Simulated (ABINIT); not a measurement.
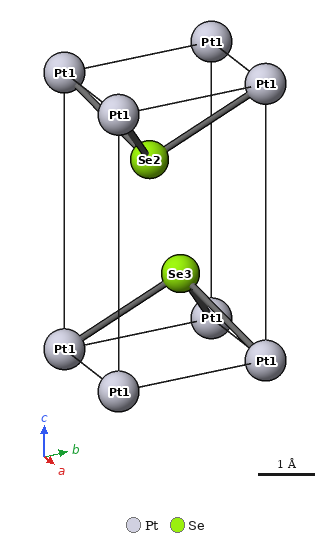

Fig. 1: The starting structure (ball-and-stick view of the cell of the calculation, seen slightly off an axis; atoms are numbered from 1 in the order of the input). Near neighbours in the crystal (not all of them lie inside the picture): Pt has 6 Se at 2.49 Å; Se has 3 Pt at 2.49 Å.

Geometry relaxation of PtSe$_{2}$

System: PtSe$_{2}$ (3 atoms in the cell).
Method: Kohn-Sham DFT of a periodic cell, PBEsol, PseudoDojo NC SR PBEsol v0.4.1 standard (ABINIT 10.8.3).

The structure derives from an entry of the Crystallography Open Database. The run did not end well.

What the program printed
```
.Version 10.8.3 of ABINIT
 Symmetries : space group P-3 m 1 (#164); Bravais hP (primitive hexag.)
================================================================================
 Values of the parameters that define the memory need of the present run
     intxc =       0    ionmov =       2      iscf =       7    lmnmax =       8
     lnmax =       8     mgfft =      64  mpssoang =       4    mqgrid =    3050
     natom =       3  nloc_mem =       1    nspden =       1   nspinor =       1
    nsppol =       1      nsym =      12    n1xccc =    2501    ntypat =       2
    occopt =       3   xclevel =       2
       mpw =        6981          nfft =      147456          nkpt =          24
================================================================================
================================================================================

--------------------------------------------------------------------------------
------------- Echo of variables that govern the present computation ------------
--------------------------------------------------------------------------------
 -outvars: echo values of preprocessed input variables --------
            acell      1.8897261259E+00  1.8897261259E+00  1.8897261259E+00 Bohr
              amu      1.95080000E+02  7.89600000E+01
          chkprim           0
      chksymtnons           0
          dilatmx      1.08000000E+00
             ecut      4.30000000E+01 Hartree
           ecutsm      5.00000000E-01 Hartree
           ionmov           2
              ixc     -116133
         kptrlatt        6    0    0      0    6    0      0    0    4
          kptrlen      3.82631746E+01
            natom           3
            nband          30
            ngfft          48      48      64
             nkpt          24
            nstep          80
             nsym          12
            ntime          50
           ntypat           2
           occopt           3
          optcell           2
           prtden           0
        prtebands           0
           prteig           0
            prtwf           0
            rprim      3.7240000000E+00  0.0000000000E+00  0.0000000000E+00
                      -1.8620000000E+00  3.2250786037E+00  0.0000000000E+00
                       0.0000000000E+00  0.0000000000E+00  5.0620000000E+00
          spgroup         164
           tolmxf      2.00000000E-05
           tolsym      1.00000000E-06
           tolvrs      1.00000000E-12
           tsmear      1.83747000E-03 Hartree
            typat      1  2  2
           xangst      0.0000000000E+00  0.0000000000E+00  0.0000000000E+00
                       1.8620000000E+00  1.0750262012E+00  3.7965000000E+00
                       9.4261207053E-18  2.1500524025E+00  1.2655000000E+00
            xcart      0.0000000000E+00  0.0000000000E+00  0.0000000000E+00
                       3.5186700464E+00  2.0315050985E+00  7.1743452370E+00
                       1.7812786563E-17  4.0630101970E+00  2.3914484123E+00
             xred      0.0000000000E+00  0.0000000000E+00  0.0000000000E+00
                       6.6666666667E-01  3.3333333333E-01  7.5000000000E-01
                       3.3333333333E-01  6.6666666667E-01  2.5000000000E-01
            znucl       78.00000   34.00000

================================================================================

 chkinp: Checking input parameters for consistency.

================================================================================
== DATASET  1 ==================================================================

--- !DatasetInfo
iteration_state: {dtset: 1, }
dimensions: {natom: 3, nkpt: 24, mband: 30, nsppol: 1, nspinor: 1, nspden: 1, mpw: 6981, }
cutoff_energies: {ecut:  43.0, pawecutdg:  -1.0, }
electrons: {nelect:   5.00000000E+01, charge:   0.00000000E+00, occopt:   3.00000000E+00, tsmear:   1.83747000E-03, }
meta: {optdriver: 0, ionmov: 2, optcell: 2, iscf: 7, paral_kgb: 0, }
...

 Real(R)+Recip(G) space primitive vectors, cartesian coordinates (Bohr,Bohr^-1):
 R(1)=  7.0373401  0.0000000  0.0000000  G(1)=  0.1420991  0.0820410  0.0000000
 R(2)= -3.5186700  6.0945153  0.0000000  G(2)=  0.0000000  0.1640820  0.0000000
 R(3)=  0.0000000  0.0000000  9.5657936  G(3)=  0.0000000  0.0000000  0.1045392
 Unit cell volume ucvol=  4.1026902E+02 bohr^3
 Angles (23,13,12)=  9.00000000E+01  9.00000000E+01  1.20000000E+02 degrees

 getcut: wavevector=  0.0000  0.0000  0.0000  ngfft=  48  48  64
         ecut(hartree)=     50.155   => boxcut(ratio)=   2.09863

--- Pseudopotential description ------------------------------------------------
- pspini: atom type   1  psp file is ./Pt.upf
  78.00000  18.00000  180301                  znucl, zion, pspdat
12 -116133 3 -1 1358                          pspcod,pspxc,lmax,lloc,mmax
     nproj     2     2     2     2

- pspini: atom type   2  psp file is ./Se.upf
  34.00000  16.00000  180301                  znucl, zion, pspdat
12 -116133 2 -1 1198                          pspcod,pspxc,lmax,lloc,mmax
     nproj     2     2     2     0

   4.24485340E+03                                ecore*ucvol(ha*bohr**3)
--------------------------------------------------------------------------------

================================================================================

=== [ionmov= 2] Broyden-Fletcher-Goldfarb-Shanno method (forces)
================================================================================

--- Iteration: ( 1/50) Internal Cycle: (1/1)
--------------------------------------------------------------------------------

---SELF-CONSISTENT-FIELD CONVERGENCE--------------------------------------------

--- !BeginCycle
iteration_state: {dtset: 1, itime: 1, icycle: 1, }
solver: {iscf: 7, nstep: 80, nline: 4, wfoptalg: 0, }
tolerances: {tolvrs: 1.00E-12, }
...

     iter   Etot(hartree)      deltaE(h)  residm     vres2
 ETOT  1  -371.46930094353    -3.715E+02 2.883E+00 2.633E+03
 ETOT  2  -372.15113126488    -6.818E-01 3.456E-02 8.006E+03
 ETOT  3  -372.79689786643    -6.458E-01 7.186E-03 2.958E+02
 ETOT  4  -372.81456910881    -1.767E-02 5.275E-03 7.477E+01
 ETOT  5  -372.81922741250    -4.658E-03 1.446E-03 8.718E+00
 ETOT  6  -372.81993148310    -7.041E-04 1.653E-03 1.806E-02
 ETOT  7  -372.81993196507    -4.820E-07 6.321E-04 1.867E-02
 ETOT  8  -372.81993308687    -1.122E-06 1.228E-03 2.272E-03
 ETOT  9  -372.81993324248    -1.556E-07 3.894E-04 1.254E-04
 ETOT 10  -372.81993325148    -9.004E-09 6.918E-04 2.990E-08
 ETOT 11  -372.81993325150    -1.546E-11 3.433E-04 2.319E-09
 ETOT 12  -372.81993325148     1.666E-11 5.375E-04 1.319E-10
 ETOT 13  -372.81993325148     1.819E-12 2.725E-04 4.024E-12
 ETOT 14  -372.81993325148    -7.276E-12 4.087E-04 1.172E-13

 At SCF step   14       vres2   =  1.17E-13 < tolvrs=  1.00E-12 =>converged.

 Cartesian components of stress tensor (hartree/bohr^3)
  sigma(1 1)= -8.74724575E-05  sigma(3 2)=  0.00000000E+00
  sigma(2 2)= -8.74724576E-05  sigma(3 1)=  0.00000000E+00
  sigma(3 3)= -3.46522936E-05  sigma(2 1)=  0.00000000E+00

--- !ResultsGS
iteration_state: {dtset: 1, itime: 1, icycle: 1, }
comment   : Summary of ground state results
lattice_vectors:
- [  7.0373401,   0.0000000,   0.0000000, ]
- [ -3.5186700,   6.0945153,   0.0000000, ]
- [  0.0000000,   0.0000000,   9.5657936, ]
lattice_lengths: [   7.03734,    7.03734,    9.56579, ]
lattice_angles: [ 90.000,  90.000, 120.000, ] # degrees, (23, 13, 12)
lattice_volume:   4.1026902E+02
convergence: {deltae: -7.276E-12, res2:  1.172E-13, residm:  4.087E-04, diffor: null, }
etotal    :  -3.72819933E+02
entropy   :   0.00000000E+00
fermie    :   2.94624568E-01
cartesian_stress_tensor: # hartree/bohr^3
- [ -8.74724575E-05,   0.00000000E+00,   0.00000000E+00, ]
- [  0.00000000E+00,  -8.74724576E-05,   0.00000000E+00, ]
- [  0.00000000E+00,   0.00000000E+00,  -3.46522936E-05, ]
pressure_GPa:   2.0555E+00
xred      :
- [  0.0000E+00,   0.0000E+00,   0.0000E+00, Pt]
- [  6.6667E-01,   3.3333E-01,   7.5000E-01, Se]
- [  3.3333E-01,   6.6667E-01,   2.5000E-01, Se]
cartesian_forces: # hartree/bohr
- [  7.97130375E-31,   4.60223437E-31,  -0.00000000E+00, ]
- [ -5.89876478E-29,   1.67521331E-28,  -6.30112764E-03, ]
- [  5.81905174E-29,  -1.67981554E-28,   6.30112764E-03, ]
force_length_stats: {min:   9.20446873E-31, max:   6.30112764E-03, mean:   4.20075176E-03, }
...

 Integrated electronic density in atomic spheres:
 ------------------------------------------------
 Atom  Sphere_radius  Integrated_density
    1        2.00000         14.49565490
    2        2.00000         13.20325439
    3        2.00000         13.20325439

---OUTPUT-----------------------------------------------------------------------

 Cartesian coordinates (xcart) [bohr]
  0.00000000000000E+00  0.00000000000000E+00  0.00000000000000E+00
  3.51867004644029E+00  2.03150509850603E+00  7.17434523700889E+00
  1.78127865627916E-17  4.06301019701205E+00  2.39144841233630E+00
 Reduced coordinates (xred)
  0.00000000000000E+00  0.00000000000000E+00  0.00000000000000E+00
  6.66666666666667E-01  3.33333333333333E-01  7.50000000000000E-01
  3.33333333333333E-01  6.66666666666667E-01  2.50000000000000E-01
 Cartesian forces (fcart) [Ha/bohr]; max,rms= 6.30113E-03 2.97038E-03 (free atoms)
  7.97130375141800E-31  4.60223436666386E-31 -0.00000000000000E+00
 -5.89876477604930E-29  1.67521330946563E-28 -6.30112763549209E-03
  5.81905173853512E-29 -1.67981554383229E-28  6.30112763549209E-03
 Gradient of E wrt nuclear positions in reduced coordinates (gred)
 -5.60967754823833E-30 -2.02041101169176E-44 -0.00000000000000E+00
  4.15116138569635E-28 -1.22851938306419E-27  6.02752867193038E-02
 -4.09506461021396E-28  1.22851938306419E-27 -6.02752867193038E-02
 Scale of Primitive Cell (acell) [bohr]
  1.88972612590778E+00  1.88972612590778E+00  1.88972612590778E+00
 Real space primitive translations (rprimd) [bohr]
  7.03734009288058E+00  0.00000000000000E+00  0.00000000000000E+00
 -3.51867004644029E+00  6.09451529551808E+00  0.00000000000000E+00
  0.00000000000000E+00  0.00000000000000E+00  9.56579364934519E+00
 Unitary Cell Volume (ucvol) [Bohr^3]=  4.10269015401762E+02
 Angles (23,13,12)= [degrees]
  9.00000000000000E+01  9.00000000000000E+01  1.19999999999948E+02
 Lengths [Bohr]
  7.03734009288058E+00  7.03734009289163E+00  9.56579364934519E+00
 Stress tensor in cartesian coordinates (strten) [Ha/bohr^3]
 -8.74724574565014E-05  0.00000000000000E+00  0.00000000000000E+00
  0.00000000000000E+00 -8.74724575617020E-05  0.00000000000000E+00
  0.00000000000000E+00  0.00000000000000E+00 -3.46522935668579E-05
 Total energy (etotal) [Ha]= -3.72819933251484E+02

--- Iteration: ( 2/50) Internal Cycle: (1/1)
--------------------------------------------------------------------------------

---SELF-CONSISTENT-FIELD CONVERGENCE--------------------------------------------

--- !BeginCycle
iteration_state: {dtset: 1, itime: 2, icycle: 1, }
solver: {iscf: 7, nstep: 80, nline: 4, wfoptalg: 0, }
tolerances: {tolvrs: 1.00E-12, }
...

     iter   Etot(hartree)      deltaE(h)  residm     vres2
 ETOT  1  -372.81094570571    -3.728E+02 4.788E-04 1.905E+02
 ETOT  2  -372.80836258441     2.583E-03 2.224E-04 1.262E+02
 ETOT  3  -372.81867019789    -1.031E-02 1.549E-04 1.864E+01
 ETOT  4  -372.82012604161    -1.456E-03 1.085E-04 5.053E-01
 ETOT  5  -372.82014931104    -2.327E-05 4.967E-05 1.013E-02
 ETOT  6  -372.82015026991    -9.589E-07 6.729E-05 5.582E-04
 ETOT  7  -372.82015032060    -5.069E-08 3.036E-05 1.387E-05
 ETOT  8  -372.82015032123    -6.261E-10 4.213E-05 3.881E-07
 ETOT  9  -372.82015032125    -2.893E-11 1.893E-05 2.108E-09
 ETOT 10  -372.82015032126    -1.705E-13 2.650E-05 6.435E-11
 ETOT 11  -372.82015032124     1.302E-11 1.180E-05 1.247E-12
 ETOT 12  -372.82015032126    -1.432E-11 1.658E-05 6.913E-14

 At SCF step   12       vres2   =  6.91E-14 < tolvrs=  1.00E-12 =>converged.

 Cartesian components of stress tensor (hartree/bohr^3)
  sigma(1 1)= -4.55651825E-05  sigma(3 2)=  0.00000000E+00
  sigma(2 2)= -4.55651826E-05  sigma(3 1)=  0.00000000E+00
  sigma(3 3)= -4.90784849E-06  sigma(2 1)=  0.00000000E+00

--- !ResultsGS
iteration_state: {dtset: 1, itime: 2, icycle: 1, }
comment   : Summary of ground state results
lattice_vectors:
- [  7.0558073,   0.0000000,   0.0000000, ]
- [ -3.5279036,   6.1105084,   0.0000000, ]
- [  0.0000000,   0.0000000,   9.5757380, ]
lattice_lengths: [   7.05581,    7.05581,    9.57574, ]
lattice_angles: [ 90.000,  90.000, 120.000, ] # degrees, (23, 13, 12)
lattice_volume:   4.1285382E+02
convergence: {deltae: -1.432E-11, res2:  6.913E-14, residm:  1.658E-05, diffor: null, }
etotal    :  -3.72820150E+02
entropy   :   0.00000000E+00
fermie    :   2.90863297E-01
cartesian_stress_tensor: # hartree/bohr^3
- [ -4.55651825E-05,   0.00000000E+00,   0.00000000E+00, ]
- [  0.00000000E+00,  -4.55651826E-05,   0.00000000E+00, ]
- [  0.00000000E+00,   0.00000000E+00,  -4.90784849E-06, ]
pressure_GPa:   9.4185E-01
xred      :
- [  1.5103E-31,   7.5514E-32,   0.0000E+00, Pt]
- [  6.6667E-01,   3.3333E-01,   7.4934E-01, Se]
- [  3.3333E-01,   6.6667E-01,   2.5066E-01, Se]
cartesian_forces: # hartree/bohr
- [  1.26213242E-29,  -5.13527385E-29,  -0.00000000E+00, ]
- [ -1.01715947E-28,  -2.94058977E-29,  -4.10427647E-03, ]
- [  8.90946229E-29,   8.07586362E-29,   4.10427647E-03, ]
force_length_stats: {min:   5.28810133E-29, max:   4.10427647E-03, mean:   2.73618432E-03, }
...

 Integrated electronic density in atomic spheres:
 ------------------------------------------------
 Atom  Sphere_radius  Integrated_density
    1        2.00000         14.48503327
    2        2.00000         13.19768363
    3        2.00000         13.19768363

---OUTPUT-----------------------------------------------------------------------

 Cartesian coordinates (xcart) [bohr]
  7.99222183727864E-31  4.61431142916641E-31  0.00000000000000E+00
  3.52790364792406E+00  2.03683612080828E+00  7.17549578443675E+00
 -2.78588398569500E-16  4.07367224161657E+00  2.40024216560056E+00
 Reduced coordinates (xred)
  1.51028724796631E-31  7.55143623980787E-32  0.00000000000000E+00
  6.66666666666667E-01  3.33333333333333E-01  7.49341285431562E-01
  3.33333333333333E-01  6.66666666666667E-01  2.50658714568438E-01
 Cartesian forces (fcart) [Ha/bohr]; max,rms= 4.10428E-03 1.93477E-03 (free atoms)
  1.26213241581421E-29 -5.13527384700374E-29 -0.00000000000000E+00
 -1.01715947054003E-28 -2.94058977272561E-29 -4.10427647435989E-03
  8.90946228958612E-29  8.07586361972935E-29  4.10427647435989E-03
 Gradient of E wrt nuclear positions in reduced coordinates (gred)
 -8.90536310782831E-29  3.58318153393722E-28 -0.00000000000000E+00
  7.17688121327738E-28 -1.79159076696861E-28  3.93014759929733E-02
 -6.28634490249455E-28 -1.79159076696861E-28 -3.93014759929733E-02
 Scale of Primitive Cell (acell) [bohr]
  7.05580729584813E+00  7.05580729585921E+00  9.57573795003730E+00
 Real space primitive translations (rprimd) [bohr]
  7.05580729584813E+00  0.00000000000000E+00  0.00000000000000E+00
 -3.52790364792406E+00  6.11050836242485E+00  0.00000000000000E+00
  0.00000000000000E+00  0.00000000000000E+00  9.57573795003730E+00
 Unitary Cell Volume (ucvol) [Bohr^3]=  4.12853819216444E+02
 Angles (23,13,12)= [degrees]
  9.00000000000000E+01  9.00000000000000E+01  1.19999999999948E+02
 Lengths [Bohr]
  7.05580729584813E+00  7.05580729585921E+00  9.57573795003730E+00
 Stress tensor in cartesian coordinates (strten) [Ha/bohr^3]
 -4.55651824726490E-05  0.00000000000000E+00  0.00000000000000E+00
  0.00000000000000E+00 -4.55651825767116E-05  0.00000000000000E+00
  0.00000000000000E+00  0.00000000000000E+00 -4.90784849311102E-06
 Total energy (etotal) [Ha]= -3.72820150321256E+02

 Difference of energy with previous step (new-old):
           Absolute (Ha)=-2.17070E-04
           Relative     =-5.82237E-07

--- Iteration: ( 3/50) Internal Cycle: (1/1)
--------------------------------------------------------------------------------

---SELF-CONSISTENT-FIELD CONVERGENCE--------------------------------------------

--- !BeginCycle
iteration_state: {dtset: 1, itime: 3, icycle: 1, }
solver: {iscf: 7, nstep: 80, nline: 4, wfoptalg: 0, }
tolerances: {tolvrs: 1.00E-12, }
...

     iter   Etot(hartree)      deltaE(h)  residm     vres2
 ETOT  1  -372.80875816045    -3.728E+02 1.538E-04 2.421E+02
 ETOT  2  -372.80614235880     2.616E-03 4.165E-05 1.523E+02
 ETOT  3  -372.81832485530    -1.218E-02 1.887E-04 2.389E+01
 ETOT  4  -372.82022726191    -1.902E-03 2.613E-05 6.226E-01
 ETOT  5  -372.82025697151    -2.971E-05 3.876E-05 1.336E-02
 ETOT  6  -372.82025804588    -1.074E-06 1.388E-05 5.818E-04
```

Trajectory as extended XYZ (Å, eV, eV/Å), 2 frames, from step=0 to step=1
```
3
Lattice="3.7240 0.0000 0.0000 -1.8620 3.2251 0.0000 0.0000 0.0000 5.0620" Properties=species:S:1:pos:R:3:forces:R:3 step=0 energy=-10144.94720
Pt    0.0000    0.0000    0.0000    0.0000   0.0000   0.0000
Se    1.8620    1.0750    3.7965    0.0000   0.0000  -0.3240
Se    0.0000    2.1501    1.2655    0.0000   0.0000   0.3240
3
Lattice="3.7338 0.0000 0.0000 -1.8669 3.2335 0.0000 0.0000 0.0000 5.0673" Properties=species:S:1:pos:R:3:forces:R:3 step=1 energy=-10144.95311
Pt    0.0000    0.0000    0.0000    0.0000   0.0000   0.0000
Se    1.8669    1.0778    3.7971    0.0000   0.0000  -0.2110
Se    0.0000    2.1557    1.2702    0.0000   0.0000   0.2110
```

This output came from the following input.

Input
```
pp_dirpath "./"
pseudos "Pt.upf, Se.upf"

acell 3*1.0 Angstrom
rprim
     3.7240000000     0.0000000000     0.0000000000
    -1.8620000000     3.2250786037     0.0000000000
     0.0000000000     0.0000000000     5.0620000000
ntypat 2
znucl 78 34
natom 3
typat 1 2 2
chkprim 0
chksymtnons 0
tolsym 1.0e-6
xred
            0.0            0.0            0.0
            2/3            1/3            3/4
            1/3            2/3            1/4

ecut 43.0
ecutsm 0.5

kptopt 1
ngkpt 6 6 4
nshiftk 1
shiftk 0.0 0.0 0.0

ixc -116133

nband 30
occopt 3
tsmear 0.00183747

nstep 80
tolvrs 1.0e-12

iomode 3
prteig 0
prtebands 0
prtwf 0
prtden 0

ionmov 2
optcell 2
ntime 50
tolmxf 2.0e-5
dilatmx 1.08
```

Launched with:
```bash
abinit run.abi > log 2>&1
```

What the run reported

| quantity | value |
| --- | --- |
| outcome | stopped at the time limit |
| space group (tolerance 0.01 Å) | P-3m1 (164) |
| electrons treated | 50 |
| free energy | −10144.9531 eV |
| Fermi energy | 7.915 eV |
| gap on the k-point mesh | none (metallic) |
| pressure | 0.94 GPa |
| final volume | 61.18 Å³ |
| largest force (length of the vector) at the end | 0.211 eV/Å |
| final cell | a = 3.734 Å, b = 3.734 Å, c = 5.067 Å, α = 90.00°, β = 90.00°, γ = 120.00° |
| hardware | 1 thread of Intel Xeon @ 2.50GHz (Skylake/Cascade Lake), 189 GiB of memory available, shared host |
| wall time | 25 min |
| peak memory | 0.18 GiB |

The run was cut off by its time limit, so the output is incomplete.
